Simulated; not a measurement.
## A point defect in InGa3N4: an electron-density study

Supercell: a = 6.61 Å, b = 6.61 Å, c = 10.83 Å, α = 90.00°, β = 90.00°, γ = 120.00°.

These are results of DFT PBE, scalar-relativistic, plane waves, PAW, not measurements.

Core electrons are frozen (PAW), so the maps are meaningful between the atoms, not at the nuclei.

### 1. The defect

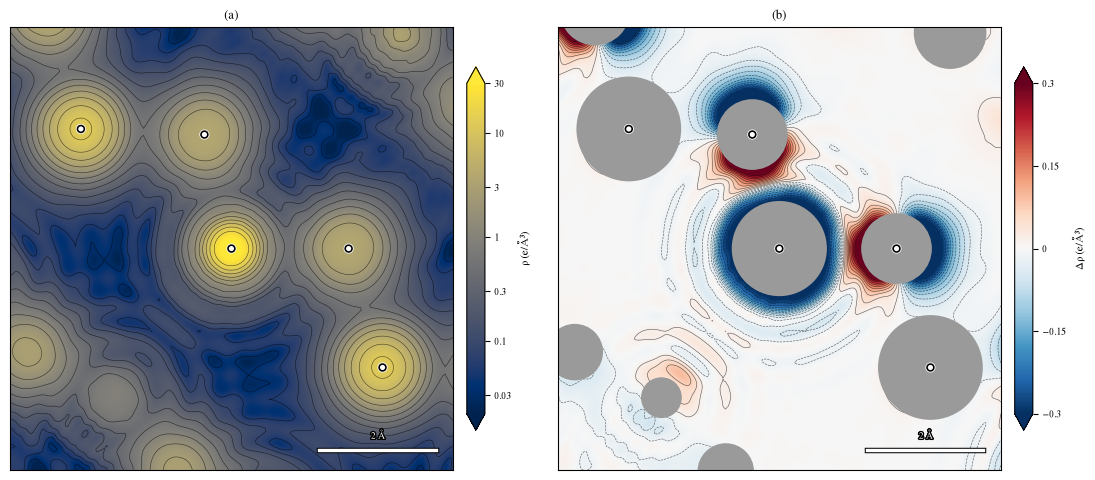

A point defect in InGa3N4, in a 32-site supercell (relaxed): (a) valence pseudo-density and (b) its difference from the perfect crystal, on a plane through the defect site (centre) and two of its neighbours; periodic copies of the defect may show near the edges. Circles mark nuclei; grey discs cover the cores in (b).

Host space group P3m1; k mesh 3×3×1, Gaussian smearing of 0.05 eV; spin-polarised. The host cell comes from a database of computed structures, not from a measurement. Periodic copies of the defect are only 6.6 Å apart, so its states may overlap. The defect started at one place with small seeded moments; other sites and spin states weren't tried.

Question: Which defect is it: interstitial H, Zn on an indium site or an indium vacancy?

Answer: Zn on an indium site: the site holds an atom whose density differs from that of its host twins. Counted by group (filled d shells left out), the cell holds 1 valence electron fewer than the perfect one.

### 2. Spin

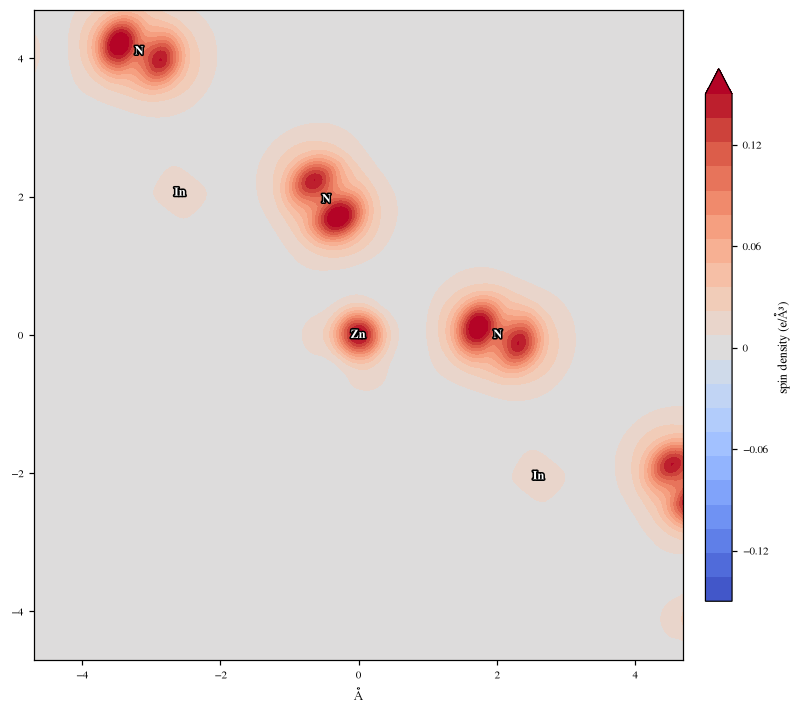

*Zn on an indium site in InGa3N4 (32-site supercell, relaxed). Spin density (up less down): a map on a plane through the defect site (centre) and two of its neighbours; periodic copies of the defect may show near the edges.*

Question: What does the spin density show?

Answer: The supercell carries 0.6 μB, not a whole number, so levels are partly filled under the smearing.
The unpaired spin is localised: about 85 % of it stands above the even share that like atoms far from the site hold, and about 80 % lies on the five atoms within 2.1 Å of the site, out of 32. The largest shares are on three N atoms 2.0 Å from the site (70 % together), one N atom 3.9 Å from the site (10 %) and the Zn atom at the site (under 10 %).
Shares are sums over atomic cells sized by the Bader volumes.
The cell has no gap at its Fermi level, so the moment rests on partly filled levels; PBE's spreading of carriers and the small cell can cause this, and an isolated defect may keep a whole moment.
Semilocal functionals tend to spread such a state over equivalent atoms; it may sit on fewer of them in truth.

### 3. States near the Fermi level

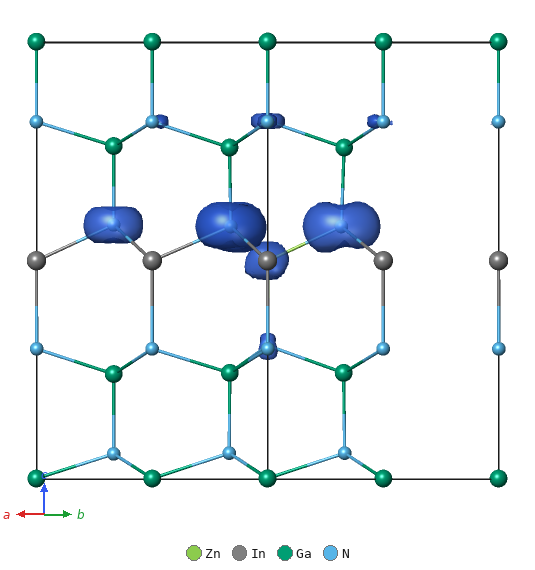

Zn on an indium site in InGa3N4 (32-site supercell, relaxed). Density of the Kohn–Sham states between −0.25 and +0.25 eV from the Fermi level, scaled to one electron: blue surface at 0.02 1/Å³, in the supercell (defect at the centre) seen along [110].

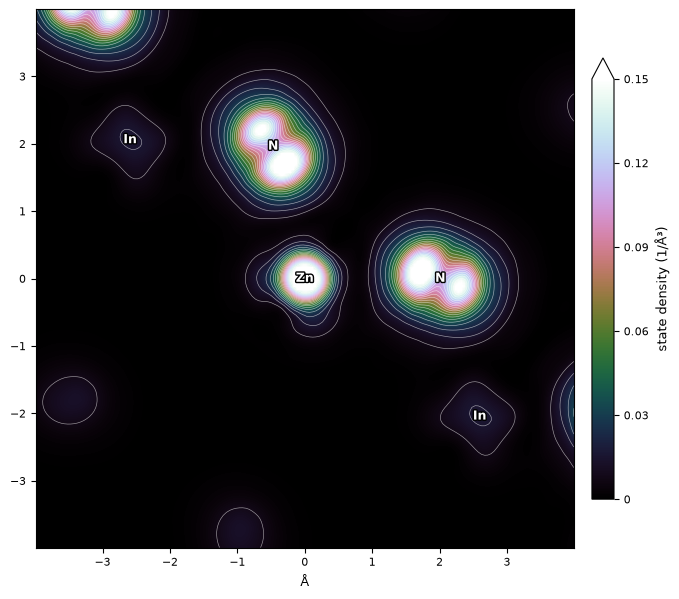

Also shown: a map on a plane through the defect site (centre) and two of its neighbours; periodic copies of the defect may show near the edges.

Question: Is this a localised defect state, and where does it sit?

Answer: The summed density of these states is partly localised: about 60 % of it stands above the even share that like atoms far from the site hold, and about 60 % lies on the five atoms within 2.1 Å of the site, out of 32. The largest shares are on three N atoms 2.0 Å from the site (50 % together), one N atom 3.9 Å from the site (10 %) and the Zn atom at the site (under 10 %).
- Shares are sums over atomic cells sized by the Bader volumes.
- Semilocal functionals tend to spread such a state over equivalent atoms; it may sit on fewer of them in truth.
- Projected on a minimal set of atomic orbitals, a measure other than the cells, its character is N 2p (90 %).
- The window holds 1.8 one-electron states a cell.
- The perfect supercell's gap on this k mesh is 0.6 eV (semilocal functionals narrow gaps, and a coarse mesh can miss the band edges).

### 4. Changing the charge

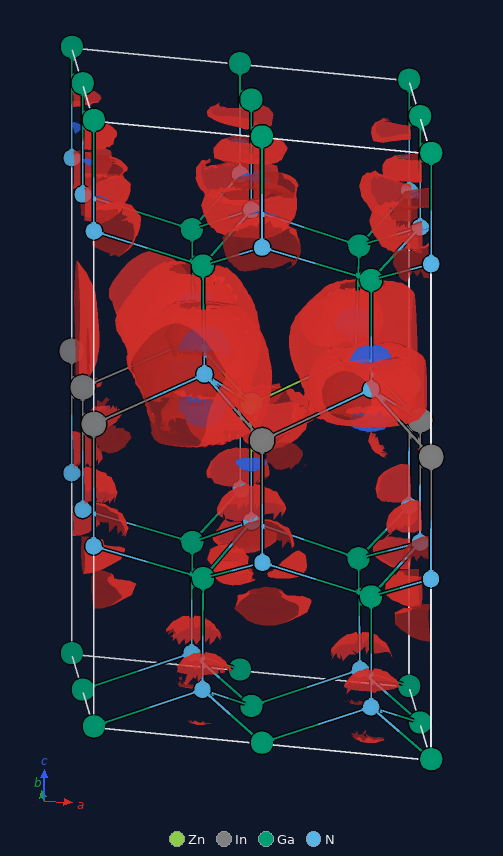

Zn on an indium site in InGa3N4 (32-site supercell, charge −1 at the neutral defect's positions). Change of density from the neutral defect, for each electron added, positive where density is gained: red surfaces at +0.005 and blue ones at −0.005 1/Å³, in the supercell (defect at the centre) seen at an oblique angle (the regions close to the nuclei are left out). Cores are masked to 0.8 Å (Zn), 0.9 Å (In), 0.8 Å (Ga) and 0.6 Å (N).

Host space group P3m1; k mesh 3×3×1, Gaussian smearing of 0.05 eV; spin-polarised; the charge is compensated by a uniform background, with no correction for the cell's size. The host cell comes from a database of computed structures, not from a measurement. Periodic copies of the defect are only 6.6 Å apart, so its states may overlap. The defect started at one place with small seeded moments; other sites and spin states weren't tried.

Question: Where does the charge come from or go?

Answer: The map is the change of the whole density, so it holds the host's screening as well as the carrier: about 20 % of it stands above the even share that like atoms far from the site hold, and about 30 % lies on the five atoms within 2.1 Å of the site, out of 32. The largest shares are on three N atoms 2.0 Å from the site (25 % together) and one N atom 3.9 Å from the site (under 10 %). Shares are sums over atomic cells sized by the Bader volumes. The moment goes from 0.6 to 0.0 μB; a value that isn't whole means levels partly filled under the smearing. The neutral cell has no gap at its Fermi level: its highest electrons sit in a partly filled band, so moments needn't be whole; PBE's narrow gaps, its spreading of carriers and the small cell can add to this.

Run times: 3.4 min (neutral defect), 11 s (perfect supercell), 61 s (state densities) and 3.3 min (charged defect), on 4 threads of Arm Neoverse N1, with other jobs on the host.
